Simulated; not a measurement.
**Single-point calculation of Ti**

Ti (6 atoms in the cell), computed with DFT, PBE, plane waves, PAW, spin-polarised.

The structure derives from a Materials Project entry. Some settings of this run were made unusual or wrong on purpose.

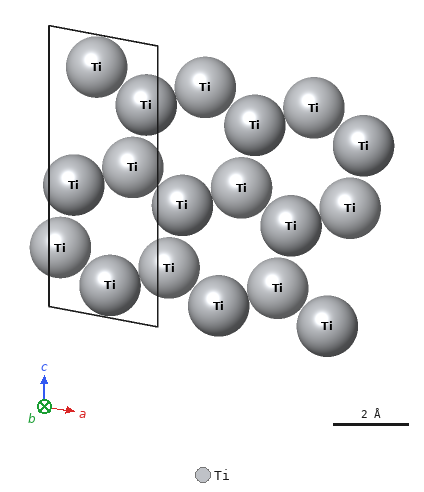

The structure as given in the input (spheres-only view of the reduced cell, repeated 3 × 1 × 1, along the b axis). An atom can appear more than once, as a periodic image.

**Input file**
```yaml
crystal:
  lattice:
    - [5.4700934673, -2.767e-07, 0.0017735915]
    - [-2.7350471487, 8.2051403712, 0.0016736323]
    - [-1.6113502744, 1.0528961385, 2.2769317805]
  atoms:
    - { symbol: Ti, position: [0.2505882679, 0.4490173309, 0.5733084563] }
    - { symbol: Ti, position: [0.2505882679, 0.1156839976, 0.5733084563] }
    - { symbol: Ti, position: [0.2505882679, 0.7823506642, 0.5733084563] }
    - { symbol: Ti, position: [0.7494117321, 0.5509826691, 0.4266915437] }
    - { symbol: Ti, position: [0.7494117321, 0.2176493358, 0.4266915437] }
    - { symbol: Ti, position: [0.7494117321, 0.8843160024, 0.4266915437] }
basis:
  ecutwfc: 420
kpoints:
  mp_grid: { grid: [7, 5, 15] }
hamiltonian:
  xc: pbe
scf:
  occupations: { method: gaussian, width: 0.1 }
  max_iter: 100
output:
  forces: true
  eigenvalues: true
  stress: true
magnetization:
  spin_polarized: true
  initial_magnetization: 1
```

Machine: 8 threads of Intel Xeon (Sapphire Rapids), 64 GiB of memory available, shared host.

Launch command:
```bash
dft run input.yaml --threads 8 --pin off --max-ram 28672MiB --backend cpu --events-out ev --progress --plain --runs-dir out
```

**Output**
```
Engine: dft, x86_64-unknown-linux-gnu
Pseudopotentials: kind: paw
Pseudopotential: Ti, paw, valence charge 12, recommended cutoff 420 eV (normal), Ti.paw
Functional definition: PBE
  parameter kappa = 0.804
  parameter beta = 0.06672455060314922
  exchange = pbe_x(kappa = kappa, mu = beta*pi^2/3)
  correlation = pbe_c(beta = beta)
Crystal: 6 atoms, lattice volume = 102.204 Å³
Basis set: ecut = 420 eV, 1993 PW (Γ), exchange–correlation on 80×120×40 points (8 copies of the dense FFT grid, shifted against one another)
Bands: 44, of which v1, the nominal top of the filled ones, is band 36 counted from 1 (35 counted from 0)
Symmetry: 6 space group operations
Space group: P-1 (ITA 2), of the structure as read, at distance tolerance 4.7e-5 Å
Magnetic group: BNS 2.4 (UNI 4), of the structure as read, at distance tolerance 4.7e-5 Å
k-points: 263 of 525
Non-local potential: Ti, projectors of the file, l = 0: 3, l = 1: 2, l = 2: 3, l = 3: 1
PAW form: soft (Blöchl's): semilocal exchange-correlation on the pseudo side does not see the compensation charge
PAW one-centre angular grid: Ti, 590 points (default); XC on 64 Gauss nodes
Initial density: superposition of atomic densities (chi_scale 0.1, normalization cell)
Starting moments: Σ|m| = 1 μB on 6 of 6 sites
Initial wavefunctions: pseudopotential atomic-orbital guess
Functional: x = pbe(κ = 0.804, μ = 0.2195149727645171), c = pbe(β = 0.06672455060314922)
SCF iter   1: F=—  HF=-14999.776667 eV  |F-HF|=—  |Δ(HF+E_count)|=         —  Δρ=3.14e-2 (↑3.14e-2 ↓2.67e-2)  dr2=3.67e0  dr2_m=6.42e-3  M=1.000 μB ∫|m|=1.000 μB  β_m=0.30  ethr=3.10e-3  ⟨swp⟩=5.8  Hψ=88765  notcnv=0
Mixer restart at iter 1: flushing history
preconditioner: auto → Kerker (q_TF=auto, 2.574 Å⁻¹)  [metal: Δε(μ)=0.001 eV  Ē_g=2.823 eV  σ=0.100 eV  W_gap=0.01  n_scr=32 (ndim 8)  ℏωp=18.0 eV  f_vac=0.000  D(μ)=6.00/eV (n_scr^D=60)]
spin=Collinear: Kerker preconditioning applied to the charge; magnetization (m = ρ↑ − ρ↓) channel mixes plain (no charge-response kernel on spin).
SCF iter   2: F=—  HF=-14998.296161 eV  |F-HF|=—  |Δ(HF+E_count)|=         —  Δρ=2.43e-2 (↑2.43e-2 ↓1.40e-2)  dr2=1.50e0  dr2_m=5.50e-2  M=0.132 μB ∫|m|=0.133 μB  β_m=0.30  ethr=3.10e-3  ⟨swp⟩=2.0  Hψ=34837  notcnv=0  defer=782
Mixer restart at iter 2: flushing history
SCF iter   3: F=—  HF=-14997.828111 eV  |F-HF|=—  |Δ(HF+E_count)|=   4.68e-1  Δρ=1.59e-2 (↑1.59e-2 ↓9.55e-3)  dr2=6.24e-1  dr2_m=2.86e-2  M=0.110 μB ∫|m|=0.111 μB  β_m=0.56  ethr=2.08e-3  ⟨swp⟩=2.0  Hψ=26016  notcnv=0  defer=782
SCF iter   4: F=—  HF=-14997.854520 eV  |F-HF|=—  |Δ(HF+E_count)|=   2.64e-2  Δρ=3.28e-3 (↑2.67e-3 ↓3.28e-3)  dr2=1.82e-2  dr2_m=1.43e-3  M=0.038 μB ∫|m|=0.039 μB  β_m=0.76  ethr=8.67e-4  ⟨swp⟩=2.1  Hψ=32222  notcnv=0  defer=782
SCF iter   5: F=—  HF=-14997.925941 eV  |F-HF|=—  |Δ(HF+E_count)|=   7.14e-2  Δρ=5.47e-4 (↑4.72e-4 ↓5.47e-4)  dr2=8.86e-4  dr2_m=1.91e-5  M=0.007 μB ∫|m|=0.008 μB  β_m=0.88  ethr=2.53e-5  ⟨swp⟩=3.2  Hψ=49000  notcnv=0  defer=567
SCF iter   6: F=—  HF=-14997.925891 eV  |F-HF|=—  |Δ(HF+E_count)|=   5.04e-5  Δρ=9.97e-5 (↑8.97e-5 ↓9.97e-5)  dr2=4.25e-5  dr2_m=3.16e-7  M=0.001 μB ∫|m|=0.001 μB  β_m=0.94  ethr=1.23e-6  ⟨swp⟩=1.9  Hψ=26660  notcnv=0  defer=567
SCF iter   7: F=—  HF=-14997.925904 eV  |F-HF|=—  |Δ(HF+E_count)|=   1.33e-5  Δρ=3.96e-5 (↑3.56e-5 ↓3.96e-5)  dr2=4.59e-6  dr2_m=1.41e-8  M=0.000 μB ∫|m|=0.000 μB  β_m=0.97  ethr=5.91e-8  ⟨swp⟩=2.0  Hψ=29495  notcnv=0  defer=567
SCF iter   8: F=—  HF=-14997.925905 eV  |F-HF|=—  |Δ(HF+E_count)|=   1.05e-6  Δρ=5.21e-6 (↑5.21e-6 ↓4.64e-6)  dr2=9.76e-8  dr2_m=4.23e-10  M=0.000 μB ∫|m|=0.000 μB  β_m=0.98  ethr=6.38e-9  ⟨swp⟩=2.7  Hψ=44709  notcnv=0  defer=567
SCF iter   9: F=-14997.925905 eV  HF=-14997.925905 eV  |F-HF|=4.27e-9  |Δ(HF+E_count)|=   3.00e-9  Δρ=1.36e-6 (↑1.36e-6 ↓1.35e-6)  dr2=6.79e-9  dr2_m=8.65e-12  M=0.000 μB ∫|m|=0.000 μB  ethr=1.36e-10  ⟨swp⟩=5.7  Hψ=79290  notcnv=0
SCF 1 converged in 9 iterations: F = -14997.925905 eV  dr2 = 6.79e-9
  greatest PAW one-centre occupation: 0.999 electrons in one spin orbital (limit 2), on the Ti atom at site 5 (counted from 0), in its partial waves of l = 0
```

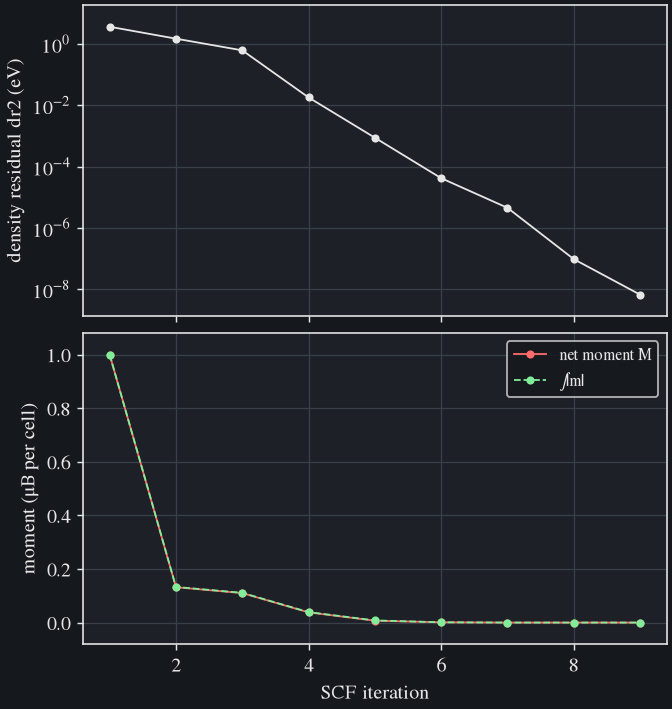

Convergence of the self-consistent field: density residual dr2 and magnetic moment against the SCF iteration. The residual falls at every step. The net moment goes from 1.0 to 0.0 μB per cell, and ∫|m| falls to zero.

```
the search or the solves at the SCF's close seem to have found levels that the self-consistency loop had missed (the run counts 1). By its estimate they hold under 1e-12 electrons; where the run keeps them, the occupations were computed again with them
WARN: the starting moments were not kept: the SCF closed with an absolute magnetisation of 9.2e-6 μB, where they sum to 1 μB in size (6 sites). That is at most 0.1 of that sum. Measured as dr2_m measures the in/out step, that magnetisation stands 3.7e-12 eV from none, at or under the dr2_threshold of 1.0e-7 eV: it is no larger than a step whose dr2_m would equal this threshold. The system may hold no moment; this SCF shows only that its start led to no more than that. To try another start: raise the starting moments (crystal.atoms[].spin, magnetization.per_species, magnetization.initial_magnetization, or on a non-collinear deck that types none of these the spinor_matrix: blocks that start its atoms; where the total moment is fixed, keep their sum and leave initial_magnetization as it is; typed ones take the place of any that the run laid by itself, positive ones on a crystal's lanthanoids without a Hubbard term where scf.initial_density.shell_occupations: [] is typed) or, if the notice of its spin-set hold's release reads "site moments contracting" or "site moments show no strong build", lengthen the hold (scf.mixing.spin_hold: { on: { confirm: 4 } }). Each may lead to a state that holds a moment. A second SCF, from the converged charge density, with the starting moments and any scf.initial_density.shell_occupations laid on it anew, would have followed, and was not run: the deck does not ask for one (magnetization.retry_lost_moments is false, the default). To let it run, set magnetization.retry_lost_moments: true and run the deck again, where that key's refused combinations let it; where memory then withholds it, that run's warning says so.
SCF converged after 9 iterations
Magnetization: 0.0000 μB (36.0000 up, 36.0000 down)
Absolute magnetization: 0.0000 μB (∫|ρ↑−ρ↓|, with the PAW one-centre terms)
Spin contamination: 0.0000 ħ² per cell (⟨S²⟩ above its minimum at these occupations)
Per-site moments (μB) at R_I (Å): [(2.1213445161106043e-7, 1.1513651959332973), (2.1213445156228803e-7, 1.1513651959332973), (2.1213445157962203e-7, 1.151365195933297), (2.121344513766565e-7, 1.1513651959332973), (2.121344517205404e-7, 1.1513651959332973), (2.1213445136632092e-7, 1.151365195933297)]
Free energy (F): -14997.925905 eV
Harris-Foulkes:  -14997.925905 eV  (|F-HF|=4.27e-9)
Internal energy: -14997.892476 eV  (E = F + TS)
E sigma→0 (E₀):  -14997.909191 eV
Entropy (-TS):   -0.033428 eV (-5.571 meV/atom)
Fermi energy:    13.672380 eV
--- Per-component energies (eV) ---
  E_band       = -921.013422
  E_kinetic    = 1637.558062
  E_local      = -4816.714332  (includes V_loc(G=0)·N_el)
  E_nonlocal   = 48.688338
  E_hartree    = 1984.294643
  E_xc         = -585.845806
  E_vxc        = -733.038060  (∫ρ·V_xc dr)
  E_paw        = -6285.982395  (= ΣΔE_a)
  E_vpaw       = -1026.091593  (= ΣTr[D̂ρ^β])
  E_aug_tail   = 0.000718  (compensation charges beyond the density's cutoff)
  E_ewald      = -6979.891704
  E_smearing   = -0.033428  (= −TS)
  E_closure    = -0.000000  (closes the sum)
  Σ components = -14997.925905   (vs F -14997.925905, Δ=0.00e0)
--- Forces (eV/Å), atoms counted from 1 ---
  atom   1  Ti    -0.00051681    -0.00105048    -0.00010019
  atom   2  Ti    -0.00051681    -0.00105048    -0.00010019
  atom   3  Ti    -0.00051681    -0.00105048    -0.00010019
  atom   4  Ti     0.00051681     0.00105048     0.00010019
  atom   5  Ti     0.00051681     0.00105048     0.00010019
  atom   6  Ti     0.00051681     0.00105048     0.00010019
  max |Σ_I F_I| component: 2.17e-19 eV/Å
--- Stress (GPa, compression-positive) ---
        2.175790       2.061005      -0.008407
        2.061006       4.883338       0.009864
       -0.008407       0.009864       0.005388
  P = ⅓ Tr σ = 2.3548 GPa (23.548 kbar)
--- Band table (eV; the first three rows and the last of 526) ---
  k-point 0 ↑: bands = ["-43.0884", "-42.9935", "-42.9935", "-42.9325", "-42.9015", "-42.9015", "-19.7248", "-19.5103", "-19.5103", "-19.4153", "-19.4153", "-19.2879", "-19.2879", "-19.1980", "-19.1980", "-19.0703", "-19.0479", "-19.0479", "-19.0095", "-19.0088", "-19.0088", "-18.9608", "-18.9394", "-18.9046", "7.4659", "10.1238", "10.1238", "10.9713", "11.8656", "11.8656", "12.1477", "12.1477", "13.1875", "13.1875", "14.1632", "14.1632", "14.1824", "14.5516", "14.5759", "14.5759", "14.6001", "14.7711", "14.8277", "14.9930"]
  k-point 1 ↑: bands = ["-43.0826", "-43.0009", "-42.9813", "-42.9323", "-42.9071", "-42.8988", "-19.7088", "-19.5231", "-19.5140", "-19.4149", "-19.3698", "-19.3387", "-19.2657", "-19.2146", "-19.1688", "-19.0854", "-19.0577", "-19.0490", "-19.0295", "-19.0174", "-19.0065", "-18.9851", "-18.9472", "-18.9100", "7.6223", "9.8668", "10.5390", "11.0596", "11.8593", "11.9628", "12.0018", "12.3291", "13.1178", "13.1235", "14.0354", "14.0497", "14.1890", "14.2536", "14.4851", "14.5902", "14.6348", "14.7845", "14.7994", "14.9592"]
  k-point 2 ↑: bands = ["-43.0663", "-43.0023", "-42.9664", "-42.9318", "-42.9147", "-42.8995", "-19.6658", "-19.5303", "-19.5261", "-19.4029", "-19.3550", "-19.3243", "-19.2742", "-19.2404", "-19.1343", "-19.1283", "-19.0898", "-19.0675", "-19.0564", "-19.0507", "-19.0308", "-19.0120", "-18.9616", "-18.9248", "8.0751", "9.7994", "11.0325", "11.3059", "11.8936", "12.0422", "12.0802", "12.4262", "12.9740", "12.9964", "13.5545", "13.7579", "13.8898", "14.1645", "14.4220", "14.4536", "14.5543", "14.6983", "14.8763", "15.0059"]
  k-point 262 ↓: bands = ["-43.0410", "-42.9743", "-42.9671", "-42.9671", "-42.9433", "-42.9113", "-19.5772", "-19.5089", "-19.4938", "-19.4804", "-19.4065", "-19.2356", "-19.1916", "-19.1852", "-19.1674", "-19.1392", "-19.0967", "-19.0844", "-19.0468", "-19.0464", "-19.0317", "-18.9992", "-18.9817", "-18.9480", "8.6339", "10.3074", "10.5413", "10.8006", "11.3444", "11.5377", "12.5671", "12.6902", "13.2165", "13.2581", "13.5666", "13.9457", "13.9646", "14.0573", "14.2449", "14.4647", "14.6361", "14.6516", "14.7121", "14.7397"]
```

**Outcome**

- outcome: converged
- space group (tolerance 0.01 Å): P-1 (2)
- electrons treated: 72
- free energy: −14997.9259 eV
- Fermi energy: 13.672 eV
- gap on the k-point mesh: none (metallic)
- net moment of the cell: 0.00 μB
- integrated absolute moment: 0.00 μB
- pressure: 2.35 GPa
- largest force (length of the vector): 0.001 eV/Å
- wall time: 22 s (CPU time 2.6 min)
- peak memory: 1.8 GiB

**Remarks**

The input was spoiled on purpose: a spin that needn't suit the system (`magnetization`). It hardly changed the energy here: the run converged to that of the sound run within 1 meV per atom. The program warns: starting moments were lost or changed.
